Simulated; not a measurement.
Consider W.

Input

```
crystal:
  lattice:
    - [-1.6372325, 1.6372325, 1.677165]
    - [1.6372325, -1.6372325, 1.677165]
    - [1.6372325, 1.6372325, -1.677165]
  atoms:
    - { symbol: W, position: [0.0, 0.0, 0.0] }
basis:
  ecutwfc: 500
kpoints:
  mp_grid: { grid: [20, 20, 20] }
hamiltonian:
  xc: r2scan
scf:
  occupations: { method: gaussian, width: 0.15 }
output:
  forces: true
  stress: true
  eigenvalues: true
  write_density: true
  write_potential: true
  elf: true
  volumetric_format: npy
```

Run with:

```sh
dft run input.yaml --threads 1 --pin off --max-ram 2560MiB --backend cpu --events-out ev --progress --plain --runs-dir out
```

Below, planes, directions and counts refer to the conventional cell (a = 3.27 Å, b = 3.27 Å, c = 3.35 Å, α = 90.00°, β = 90.00°, γ = 90.00°).

Space group I4/mmm; changed on purpose from its base cell (strain +0.025 along x and y, +0.050 along z, atoms carried along); computed pressure about −30 GPa in this cell.

Level of theory: DFT r2SCAN, scalar-relativistic, plane waves, PAW.

> What will maps of the valence pseudo-density and electron localisation function show?

W–W (2.86 Å): the density is about 0.35 e/Å³ at the midpoint; the ELF is about 0.40 at the midpoint.

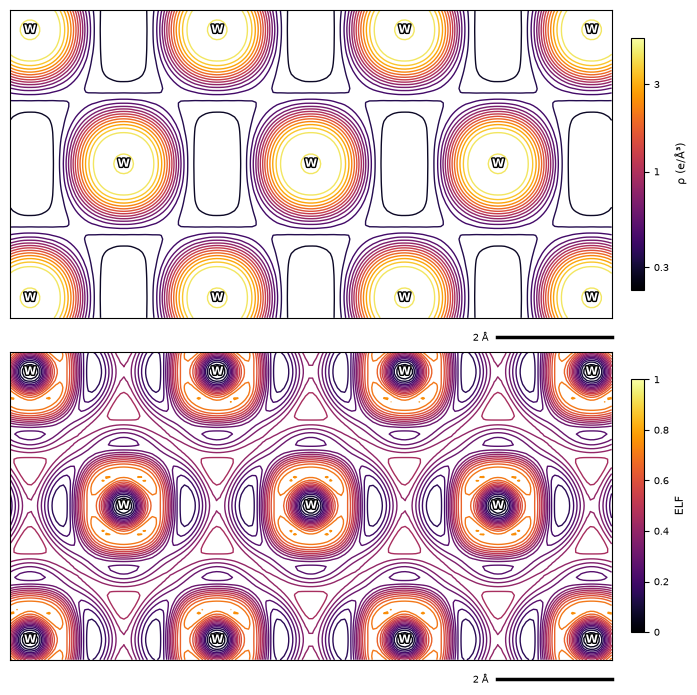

Computed valence pseudo-density and electron localisation function on the (011) plane of the conventional cell, in this order. 

In a PAW calculation such maps are meaningful between the atoms, not at the nuclei.

The r2SCAN single point behind this took 12 s (wall time) on one thread of Intel Xeon Platinum 8488C (Sapphire Rapids), with a peak memory of 0.53 GiB. The host was shared, so the time is rough. The program was a development build.
